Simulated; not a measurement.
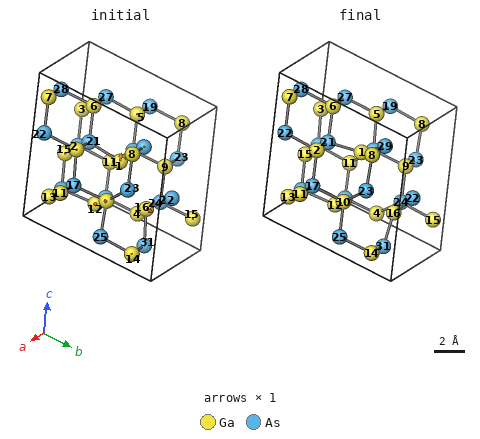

The structure of a defect cell of composition Ga16As15 (cell charge +1) before (left) and after (right) a relaxation, at one scale. The orange arrows give the displacements, at their true length.

The picture is a ball-and-stick view of the cell of the calculation (origin shifted), seen slightly off an axis.

Computed with DFT PBEsol, scalar-relativistic, plane waves, PAW.

The input:
```yaml
crystal:
  lattice:
    - [5.6578590329, 5.6578590329, -5.6578590329]
    - [-5.6578590329, -5.6578590329, -5.6578590329]
    - [-5.6578590329, 5.6578590329, 5.6578590329]
  atoms:
    - { symbol: Ga, position: [0.2445923076, 0.4941565992, 0.2212389047], spin: 0.5 }
    - { symbol: Ga, position: [0.4976856359, 0.248159152, 0.2467062426] }
    - { symbol: Ga, position: [0.7521000828, 0.0010125588, 0.2535553607] }
    - { symbol: Ga, position: [0.7499242545, 0.4995506585, 0.7523123087] }
    - { symbol: Ga, position: [0.0018527635, 0.4992001452, 0.4998966808] }
    - { symbol: Ga, position: [0.2502952282, 0.2529995991, 0.5006322365] }
    - { symbol: Ga, position: [0.5019383741, -0.0006136432, 0.4998265221] }
    - { symbol: Ga, position: [0.7494975964, 0.7521533232, 0.4988322318] }
    - { symbol: Ga, position: [0.9973050348, 0.7471570488, 0.2472872211] }
    - { symbol: Ga, position: [0.4675614973, 0.50414055, -0.001311624], spin: 0.5 }
    - { symbol: Ga, position: [0.747935479, 0.2521957186, -0.0003651584] }
    - { symbol: Ga, position: [0.0261349602, 0.2740216243, 0.7783036539], spin: 0.5 }
    - { symbol: Ga, position: [0.250677284, 1.0011096419, 0.7528419015] }
    - { symbol: Ga, position: [0.4983508966, 0.747281061, 0.7461320711] }
    - { symbol: Ga, position: [0.0015980557, -0.0016507092, -0.0003525423] }
    - { symbol: Ga, position: [0.2550115399, 0.7317570759, 0.0002137173], spin: 0.5 }
    - { symbol: As, position: [0.4961715774, 0.2568841004, -0.0002734405] }
    - { symbol: As, position: [0.7496989099, 0.0001118282, -0.0001782042] }
    - { symbol: As, position: [0.7497759734, 0.5001078934, 0.4999385612] }
    - { symbol: As, position: [0.0021255308, 0.4990615955, 0.2468798646] }
    - { symbol: As, position: [0.2493412012, 0.2515807272, 0.2469759326] }
    - { symbol: As, position: [0.4991044685, -0.0038584298, 0.2481173285] }
    - { symbol: As, position: [0.7433513393, 0.7461547777, 0.2454090352] }
    - { symbol: As, position: [0.0050067924, 0.7460374385, -0.0002058752] }
    - { symbol: As, position: [0.4977675444, 0.500446294, 0.7538853142] }
    - { symbol: As, position: [0.7555421778, 0.2520417554, 0.752738154] }
    - { symbol: As, position: [0.0038451057, 0.2535135953, 0.509446324] }
    - { symbol: As, position: [0.2496667372, -4.7232e-05, 0.4996738543] }
    - { symbol: As, position: [0.4944237879, 0.7441609515, 0.4903854002] }
    - { symbol: As, position: [0.0021334793, 0.0045093555, 0.752480059] }
    - { symbol: As, position: [0.2507509561, 0.7477518325, 0.7514799315] }
  host:
    lattice:
      - [0.0, 2.8289295164, 2.8289295164]
      - [2.8289295164, 0.0, 2.8289295164]
      - [2.8289295164, 2.8289295164, 0.0]
    atoms:
      - { symbol: Ga, position: [0.0, 0.0, 0.0] }
      - { symbol: As, position: [0.25, 0.25, 0.25] }
total_charge: 1
basis:
  ecutwfc: 420
  xc_grid: 2
kpoints:
  mp_grid: { grid: [2, 2, 2], shift: [0.5, 0.5, 0.5] }
hamiltonian:
  xc: pbesol
scf:
  occupations: { method: gaussian, width: 0.02 }
  lower_state_search: "off"
output:
  forces: true
  stress: false
  eigenvalues: true
  populations: true
  charged_corrections:
    defect_position: [0.25, 0.5, 0.0]
    epsilon: [[16.1865, 0.0, 0.0], [0.0, 16.1865, 0.0], [0.0, 0.0, 16.1865]]
magnetization:
  spin_polarized: true
relax:
  adjacent_minimum: "off"
  f_tol: 0.03
  max_steps: 40
```

Command:
```bash
dft run input.yaml --threads 8 --pin off --max-ram 16384MiB --backend cpu --events-out ev --progress --plain --runs-dir out
```

Q: Summarise the run.

A: Over 11 accepted moves (12 points after the start) the energy falls by 0.233 eV per cell of the calculation. Largest force component: 0.31 eV/Å at the start, 0.019 eV/Å at the end. The line search rejected the trial step at point 9 of the run, counted from 0. The forces were under the threshold at step 2 (counted from 0), but the run went on from there. Ga1 moves most: 0.63 Å along +c. By element the largest moves are Ga 0.63 Å, As 0.20 Å. The cell stays as it was. Some distances before and after: Ga1–As29 2.518 → 2.413 Å, Ga10–As23 2.514 → 2.618 Å, Ga16–As24 2.499 → 2.413 Å, Ga1–As20 2.485 → 2.413 Å. Among the angles between lasting bonds that change: Ga1–As21–Ga6 114.3° → 97.7°, Ga13–As31–Ga16 113.0° → 97.7°, Ga1–As20–Ga5 114.5° → 99.5°. The program noted that the starting moments weren't kept.

Limits of the set-up: the cell is charged, on a uniform background, and energies carry no finite-size correction.

Cost: a run of the PBEsol relaxation behind this (31 atoms in its input) took 8.1 min of wall time on 8 threads of Arm Neoverse V2, with a peak memory of 6.4 GiB. The machine was shared, and the program was a development build.
